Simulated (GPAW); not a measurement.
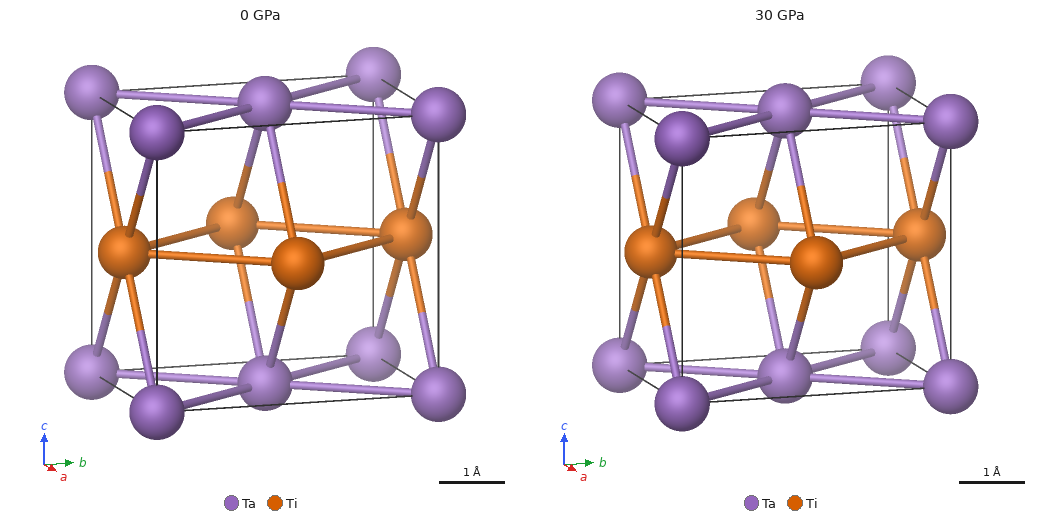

TaTi, space group Cmmm (No. 65), relaxed (cell and atoms) under a series of hydrostatic pressures; the conventional cell is drawn at the lowest and the highest, to one scale (sticks follow a distance rule). The start was a structure listed in the Materials Project. It needn't be the stable form of this composition.

Alike in all runs: GPAW 26.7.0; functional PBEsol; potentials PAW data sets generated in the run's folder for this functional; cutoff 600 eV; k mesh 7 × 7 × 4 on the run's cell of 2 atoms; occupations fermi-dirac, width 0.05 eV; no spin polarisation; no spin-orbit coupling.

| pressure (GPa) | volume (Å³/atom) | a (Å) | b (Å) | c (Å) |
| --- | --- | --- | --- | --- |
| 0.0 | 17.034 | 3.315 | 4.616 | 4.453 |
| 2.0 | 16.826 | 3.304 | 4.607 | 4.422 |
| 5.1 | ? | ? | ? | ? |
| 10.0 | 16.107 | 3.262 | 4.534 | 4.356 |
| 20.0 | 15.374 | 3.217 | 4.463 | 4.284 |
| 30.0 | 14.756 | 3.177 | 4.402 | 4.220 |

Fit a third-order Birch-Murnaghan equation to the rows given and use it to fill in the volume that is left out.

The fit gives V0 = 17.03 Å³/atom, B0 = 163 GPa and B0′ = 3.5, which puts the volume at 5.1 GPa at 16.53 Å³/atom. The run gave volume 16.528 Å³/atom; a 3.287 Å; b 4.573 Å; c 4.398 Å.

Which axis yields most up to 30 GPa?

The c axis: a −4.2 %, b −4.6 %, c −5.2 %, against −13.4 % in volume.

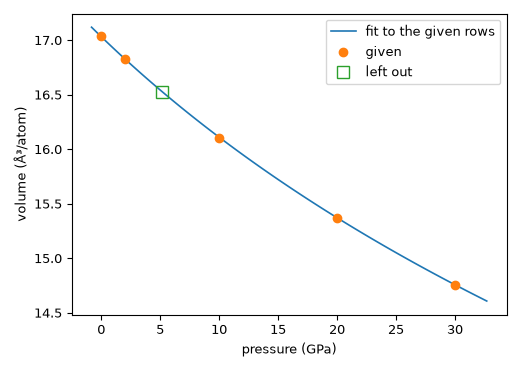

Volume against pressure, with the fit. The structure was kept in its own symmetry, so a change to another phase within this range wouldn't be seen.

Caveat: the grids may change between steps; spin-orbit coupling is left out, which matters for Ta, if less for volumes and forces than for levels.

Cost: 6 timed runs behind this (PBEsol cell relaxation; inputs of 2 atoms) took 90 s to 3.1 min of wall time each (median 1.7 min), on one thread of AMD EPYC 9R45 (Zen 5). The hosts were shared with other jobs.
